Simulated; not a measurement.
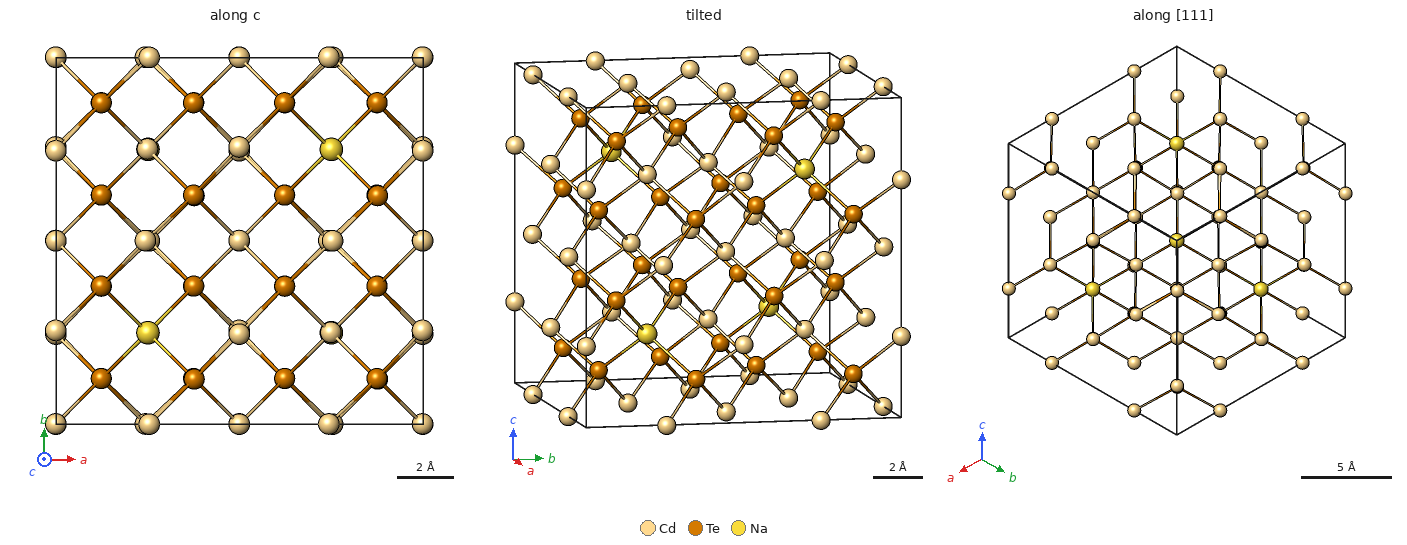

Shown here is a ball-and-stick view of the crystal, taken along the c axis, slightly off an axis and along [111]. The wireframe shows the drawn cell (a repeat of the simulation cell).

Size of the cell: a = 13.24 Å, b = 13.24 Å, c = 13.24 Å, α = 90.00°, β = 90.00°, γ = 90.00°.

The composition is NaCd7Te8.

Which atoms are bonded to Cd?

Each Cd has four Te in a tetrahedral arrangement at about 2.8 to 2.9 Å.

Give the coordination environment of Na.

Each Na has four Te in a tetrahedral arrangement at about 2.9 Å.

In how many dimensions do the bonds extend?

The bonds build a three-dimensional framework.

The structure was taken from a structure listed in the Materials Project, repeated into a supercell with a point defect put in. The atoms were relaxed in a fixed cell with DFT PBE, scalar-relativistic, plane waves, PAW.

The PBE relaxation behind this (16 atoms in its input) took 3.2 min of wall time on 4 threads of Intel Xeon at 2.7 GHz, with a peak memory of 2.6 GiB. The host was shared, and the program was a development build.
